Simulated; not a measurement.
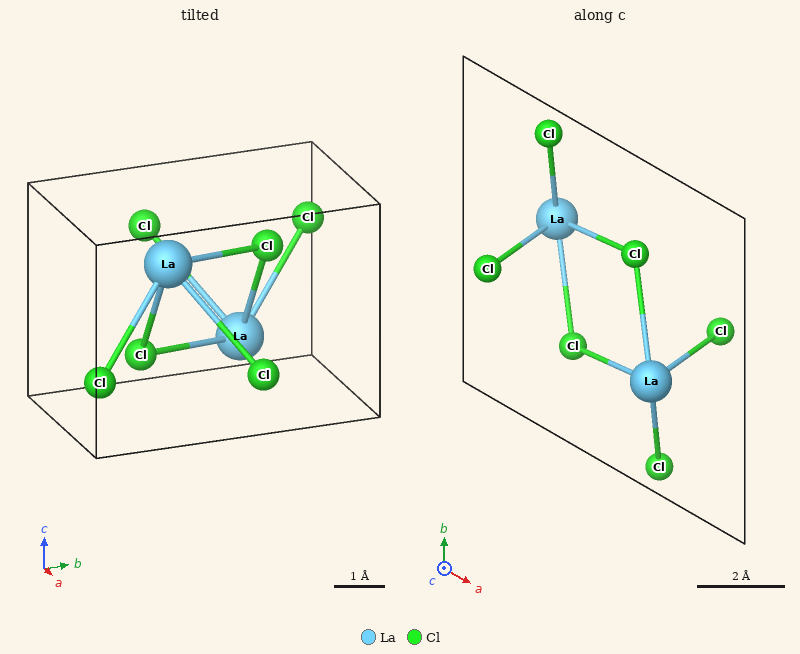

Structure drawing (ball-and-stick), viewed slightly off an axis and along the c axis. The parallelepiped is the conventional unit cell.

LaCl3, space group P6_3/m (No. 176), a = 7.552 Å, b = 7.552 Å, c = 4.376 Å, α = 90.00°, β = 90.00°, γ = 120.00°. Its origin is a structure listed in the Materials Project. Earlier steps of the study, as a rule a relaxation of our own, may have changed the cell and positions, so they can lie some per cent off the listed ones. The program was used for an electronic-structure calculation on it.

This one geometry was computed with an electronic-structure code (DFT, plane waves, PAW) at five levels of theory: PBE, r2SCAN, HSE06, PBE with spin-orbit coupling and PBE0. It was relaxed beforehand with r2SCAN.

How does the band gap change with the level of theory?

Answer. PBE with spin-orbit coupling: a gap of 3.66 eV, indirect; PBE: a gap of 3.73 eV, indirect; r2SCAN: a gap of 4.34 eV, indirect; HSE06: a gap of 5.76 eV, indirect; PBE0: a gap of 6.51 eV, indirect.

Collect the results in a table.

Answer.
| level | cutoff (eV) | k-mesh of the run's cell | gap (eV) | pressure (GPa) |
| --- | --- | --- | --- | --- |
| PBE | 420 | 6×6×6 | 3.73 | 0.4 |
| r2SCAN | 500 | 6×6×6 | 4.34 | 0.0 |
| HSE06 | 420 | 3×3×4 | 5.76 | -0.3 |
| PBE with spin-orbit coupling | 420 | 6×6×6 | 3.66 | 0.4 |
| PBE0 | 420 | 3×3×4 | 6.51 | -0.3 |

Gaps are taken on the k-mesh or band path of each run.

Timing: 5 timed runs behind this (inputs of 8 atoms) needed 9.9 s to 3.2 min of wall time each (median 60 s), on 4 threads of Intel Xeon Platinum 8488C (Sapphire Rapids). Among them: PBE band structure, 9.9 s; r2SCAN single point, 11 s; HSE06 single point, 2.7 min; PBE0 single point, 3.2 min. The times give a sense of scale, and aren't a controlled comparison. The hosts were shared, so the times are rough. The program was a development build.
